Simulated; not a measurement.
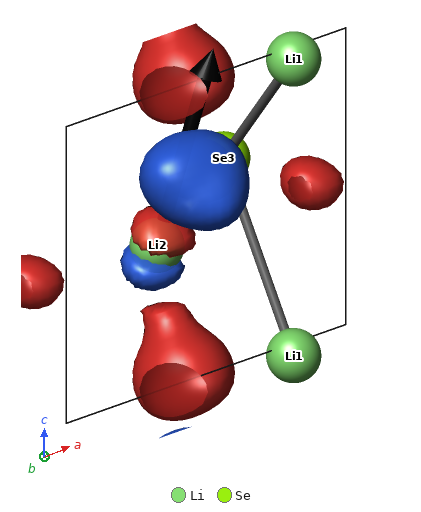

Li2Se. Li2 was moved by 0.15 Å roughly along [1 −2 2] in the axes of the cell drawn (arrow, not to scale). Change of the density less the rigid motion of the neutral atom's own density: blue surfaces at +0.004 and red ones at −0.004 e/Å³, in the cell of the calculation (origin moved) seen along the b axis.

Space group Fm-3m.

Theory: DFT PBE, scalar-relativistic, plane waves, PAW.

Core electrons are frozen (PAW), so the fields are smoothed inside the atomic spheres.

**How do the electrons respond beyond following the atom?**

About 0.03 e is rearranged in the cell. Outside the cores the largest gain, 0.010 e/Å³, lies 1.0 Å from a selenium nucleus and 1.5 Å from a lithium one, and the largest loss, 0.010 e/Å³, lies 1.0 Å from a selenium nucleus.

**How much does the computed force on the atom change?**

The force on it changes by 0.33 eV/Å along the move, against it: a stiffness of about 2.2 eV/Å² for this sublattice shift.

Run times: 36 s (moved atom) and 16 s (base cell), on 1 thread of Arm Neoverse V2, with other jobs on the host.
